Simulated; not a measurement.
Sn9O16 (cell with a defect)

```
CELL_PARAMETERS angstrom
-4.82719 -4.82719 0.00000
4.82719 -4.82719 0.00000
0.00000 4.82719 6.47630
ATOMIC_POSITIONS crystal
Sn 0.23996 0.63598 0.24426
Sn 0.36811 0.87872 0.74912
Sn 0.62178 0.11298 0.24405
Sn 0.86336 0.37427 0.73899
Sn 0.00042 0.05244 0.99114
Sn 0.25344 0.30513 0.49698
Sn 0.47768 0.44012 0.96937
Sn 0.75202 0.71588 0.51862
O 0.11312 0.35808 0.24412
O 0.35970 0.58381 0.77073
O 0.52188 0.76502 0.24444
O 0.83340 0.05776 0.71763
O 0.14896 0.99835 0.24394
O 0.36218 0.15397 0.69891
O 0.62133 0.41646 0.24420
O 0.90724 0.69944 0.78890
O 0.17473 0.40349 0.95214
O 0.46658 0.69494 0.53622
O 0.68919 0.02350 0.98519
O 0.94802 0.28176 0.50270
O 0.76896 0.48902 0.97065
O 0.04216 0.76227 0.51728
O 0.30724 0.02545 0.99574
O 0.55559 0.27350 0.49241
Sn 0.90201 0.81673 0.24368
```

These are results of DFT PBE, scalar-relativistic, plane waves, PAW, not measurements.

Core electrons are frozen (PAW), and the valence fields are smoothed inside the atomic spheres.

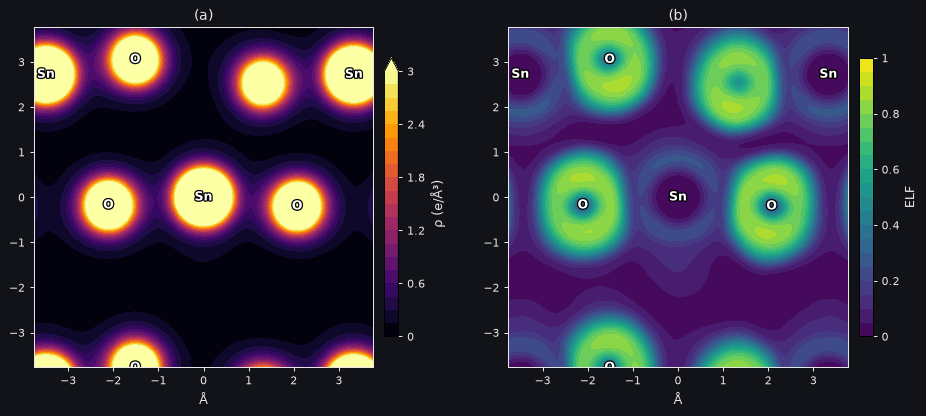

Figure 1. (a) valence pseudo-density; (b) ELF on the (001) plane of the calculation cell.

What does the map show?

Answer.
- Atoms in the plane: Sn and O.
- Atoms just off the plane (O, 0.3 Å away) can leave unmarked features too.
- Sn–O (2.01 Å): ρ is about 0.75 e/Å³ halfway; the ELF peaks at about 0.80 in the valence shell of O, 0.6 Å from its nucleus, and is about 0.25 at the midpoint (no localised pair shows between them).
- Sn–O (2.11 Å): ρ is about 0.59 e/Å³ halfway; the ELF peaks at about 0.80 in the valence shell of O, 0.6 Å from its nucleus, and is about 0.25 at the midpoint (no shared electron pair shows on this line).
- Between the atoms the lowest density in this plane is 0.02 e/Å³.
- The ELF also peaks beside O, away from the bonds: lone-pair regions.

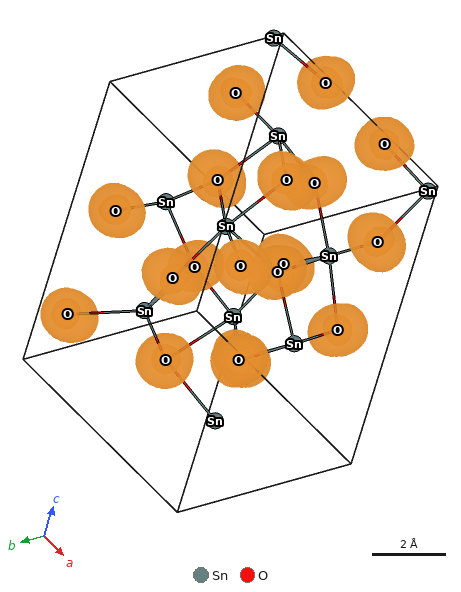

Figure 2. Isosurface of the ELF at 0.75 (orange), seen at an oblique angle. Only the valence region is drawn (cores and ρ < 0.01 e/Å³ removed). Sticks mark near contacts.

What do the ELF domains correspond to?

Answer. The ELF exceeds this value in 16 regions wrapped around O (the valence shell of each), counted in one cell of 25 atoms. Regions shared between cells count once.


 Sn–Sn (2.62 Å): the ELF peaks at about 0.65 between the atoms.

Does the calculation make it a metal, or give it a gap?

Answer. It is gapped, with a Kohn–Sham gap of 0.56 eV at the computed k-points (the band edges may lie off the mesh, which would make the gap smaller).

The PBE relaxation behind this (25 atoms in its input) took 3.2 min on 4 threads of AMD EPYC 9R45 (Zen 5), with a peak memory of 1.4 GiB. Command: `dft run input.yaml --threads 4 --pin off --max-ram 10240MiB --backend cpu --events-out ev --progress --plain --runs-dir out`. The host was shared with other jobs. The program was a development build.
